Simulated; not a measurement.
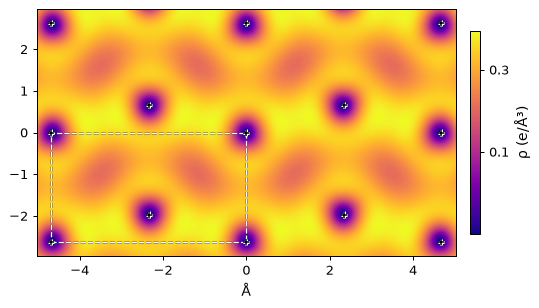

The valence pseudo-density on a plane through atoms (crosses mark nuclei in the plane).

Computed with Kohn-Sham DFT of a periodic cell, r2SCAN, built-in PAW.

Candidates:
A. TiNb, a = 3.28 Å, b = 4.64 Å, c = 4.65 Å, α = 90.00°, β = 90.00°, γ = 90.00°. Space group Cmmm; a cell that goes back to a database of computed crystals (as listed there, or changed since), not necessarily the ambient phase.
B. Si, a = 4.68 Å, b = 4.68 Å, c = 2.62 Å, α = 90.00°, β = 90.00°, γ = 90.00°. Space group I4₁/amd; a cell that goes back to a database of computed crystals (as listed there, or changed since), not necessarily the ambient phase; computed pressure about 8 GPa in this cell.

### Which system is this?

Candidate B: Si on the (100) plane of the conventional cell, which holds Si. Si–Si (2.43 Å): the density is about 0.48 e/Å³ at the midpoint.

Timing: of two timed runs behind this (r2SCAN single point; inputs of 2 atoms), the shorter took 2.7 s of wall time and the longer 5 s, on 2 threads of AMD EPYC 7R13 (Zen 3) or Intel Xeon Platinum 8375C (Ice Lake). The hosts were shared, and the program was a development build.
